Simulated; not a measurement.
Given this structure:

```
P
1.0
    -3.28437    0.00000    0.00000
     0.00000    0.00000   -4.43691
     0.00000  -69.74949    0.00000
P
8
Direct
  0.00000 0.41738 0.76516
  0.00000 0.41062 0.26516
  0.00000 0.58938 0.23484
  0.00000 0.58262 0.73485
  0.50000 0.92414 0.23485
  0.50000 0.91738 0.73485
  0.50000 0.08262 0.76516
  0.50000 0.07586 0.26515
```

> Describe what this structure looks like.

The element is phosphorus. The cell holds eight atoms. About every P there are three P in a trigonal pyramidal arrangement at 2.21 to 2.26 Å. The contacts within bonding distance build P layers parallel to (001).

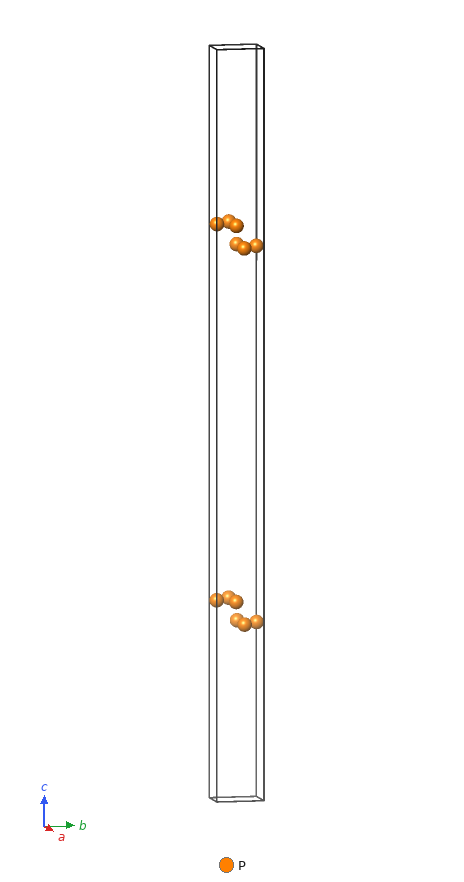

Shown here is a spheres-only view of the crystal, taken slightly off an axis. Thin lines show the simulation cell, with boundary atoms drawn in all their periodic places.

Starting structure: a structure listed in the Materials Project. The cell was then strained or its atoms displaced on purpose. An electronic-structure calculation with the program was run on it.

The PBEsol single point behind this (8 atoms in its input) took 19 s (wall time) on 2 threads of AMD EPYC 7R43 (Zen 3), with a peak memory of 1.2 GiB. The host was shared with other jobs. The program was a development build.
